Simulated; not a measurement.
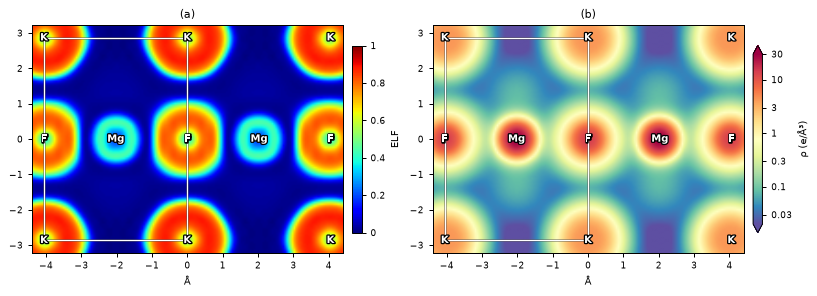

*KMgF₃. (a) ELF; (b) valence pseudo-density on the (011̄) plane of the conventional cell.*

Space group Pm-3m; a cell that goes back to a database of computed crystals (as listed there, or changed since), not necessarily the ambient phase.

Method: DFT PBE, scalar-relativistic, plane waves, PAW.

The density is the valence pseudo-density of a PAW calculation; it isn't the true density close to the nuclei.

Input

```
crystal:
  lattice:
    - [3.97846823, 0.0, 0.0]
    - [0.0, 3.97846823, 0.0]
    - [0.0, 0.0, 3.97846823]
  atoms:
    - { symbol: K, position: [0.5, 0.5, 0.5] }
    - { symbol: Mg, position: [0.0, 0.0, 0.0] }
    - { symbol: F, position: [0.0, 0.5, 0.0] }
    - { symbol: F, position: [0.0, 0.0, 0.5] }
    - { symbol: F, position: [0.5, 0.0, 0.0] }
basis:
  ecutwfc: 420
kpoints:
  mp_grid: { grid: [6, 6, 6] }
hamiltonian:
  xc: pbe
scf:
  occupations: { method: gaussian, width: 0.02 }
output:
  forces: true
  stress: true
  eigenvalues: true
  write_density: true
  write_potential: true
  elf: true
  volumetric_format: npy
relax:
  adjacent_minimum: "off"
  f_tol: 0.005
  max_steps: 80
  cell: { stress_tol: 0.05 }
```

Launched as:

```sh
dft run input.yaml --threads 8 --pin off --max-ram 14336MiB --backend cpu --events-out ev --progress --plain --runs-dir out
```

Below, planes, directions and counts refer to the conventional cell (a = 4.05 Å, b = 4.05 Å, c = 4.05 Å, α = 90.00°, β = 90.00°, γ = 90.00°).

The fields are those of the relaxed geometry.

Question: Read the bonding off the picture.

Answer:
- The section cuts through K, Mg and F sites.
- Mg–F (2.03 Å): ρ at the midpoint is about 0.32 e/Å³; the ELF peaks at about 0.80 in the valence shell of F, 0.7 Å from its nucleus, and is about 0.25 at the midpoint (a largely ionic contact).
- K–F (2.87 Å): ρ at the midpoint is about 0.07 e/Å³; the ELF is about 0 at the midpoint; an ionic contact with no shared pair.
- Between the atoms the lowest density in this plane is 0.01 e/Å³.
- The features right at K lie inside the PAW spheres, where the map follows smoothed inner orbitals and isn't to be read closely.

Question: Metal or insulator at this level of theory?

Answer: It is gapped, with a Kohn–Sham gap of 7.0 eV on the k-point mesh, an upper bound to the gap of this method.

Time and hardware: the PBE cell relaxation behind this (5 atoms in its input) took 5.6 s of wall time on 8 threads of Arm Neoverse N1, with a peak memory of 0.39 GiB. The host was shared with other jobs. The program was a development build.
